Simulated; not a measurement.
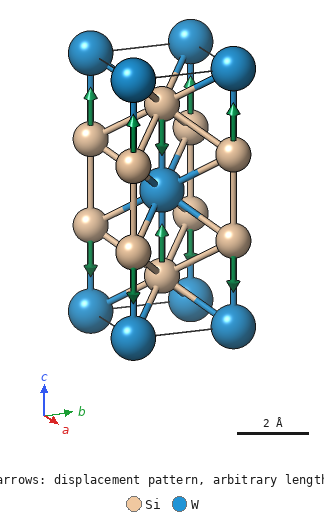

Normal modes of a crystal of Si2W relaxed at 35 GPa, space group I4/mmm (No. 139), at the zone centre. The optical levels lie at 327 (×2), 380, 421 (×2), 518 cm⁻¹. One mode is drawn. The green arrows give the relative displacements of the atoms. The picture is a ball-and-stick view of the conventional cell (2 times the calculation's cell), seen slightly off an axis. Lengths and directions refer to the drawn axes.

Method: DFT PBEsol, scalar-relativistic, plane waves, PAW. Settings: plane-wave cutoff 420 eV; k-point mesh 20 × 20 × 20; occupations fermi dirac; smearing width 0.15 eV; target pressure 35 GPa; no spin polarisation.

The frequencies depend somewhat on the k-mesh and the smearing.

Q: Which of these frequencies is the drawn mode's?

A: The level at 518 cm⁻¹. This is the A₁g mode, the highest optical level, Raman-active by symmetry. The W atoms stay at rest; all motion is along c; atoms of one kind move against one another, with no net shift of their sublattice; it stretches short Si–Si bonds (2.53 Å).

Cost: the PBEsol phonon run behind this took 3.1 min (wall time) on one thread of Intel Xeon 6975P-C (Granite Rapids), with a peak memory of 2 GiB. The command was `dft run input.yaml --threads 1 --pin off --max-ram 3072MiB --backend cpu --events-out ev --progress --plain --runs-dir out`. The host was shared, so the time is rough. The program was a development build.
